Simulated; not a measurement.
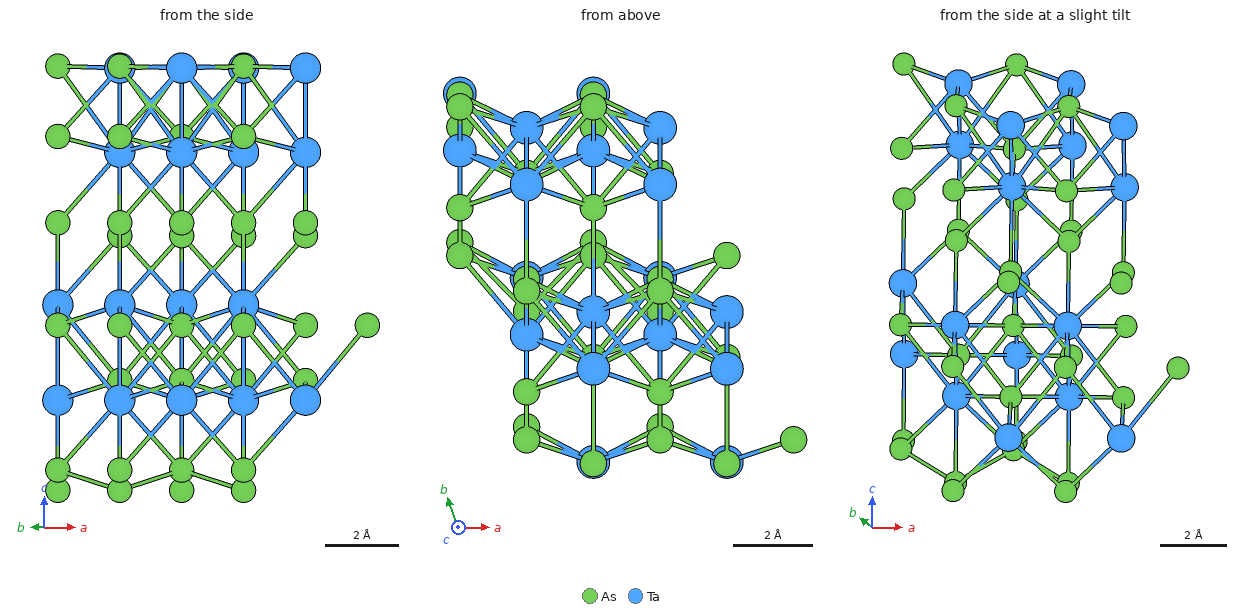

A ball-and-stick picture of a periodic slab, seen from the side, from above and from the side at a slight tilt. The surface normal points up in side views; the vacuum is left out. 2×2 cells are drawn in the plane, with atoms at the edges repeated.

The cell holds 4 Ta, 8 As. The slab was cut from bulk TaAs2 (C2/m).

Q: What is exposed at the top and at the bottom?

A: The top face ends in As and Ta, the bottom face in As. The faces differ, so the slab can carry a dipole.

Q: How thick is it?

A: About 12 Å from the lowest to the highest atom.

Q: Which lattice plane is parallel to the surface?

A: (0 0 1).

The numbers come from DFT PBE, scalar-relativistic, plane waves, PAW, using a 420 eV plane-wave basis, 11×8×1 k-mesh, Gaussian smearing of 0.1 eV, no spin polarisation.

Q: State the work functions.

A: 3.58 eV at the top and 4.85 eV at the bottom.

The structure was taken from a structure based on an entry of the Materials Project, from which, or from its relaxed cell, a slab was cut. The atoms were relaxed in a fixed cell with the program, DFT PBE, scalar-relativistic, plane waves, PAW.

Timing: the PBE relaxation behind this (12 atoms in its input) took 9.1 min on 4 threads of Intel Xeon at 2.7 GHz, with a peak memory of 2.1 GiB. Command: `dft run input.yaml --threads 4 --pin off --max-ram 9216MiB --backend cpu --events-out ev --progress --plain --runs-dir out`. The host was shared, and the program was a development build.
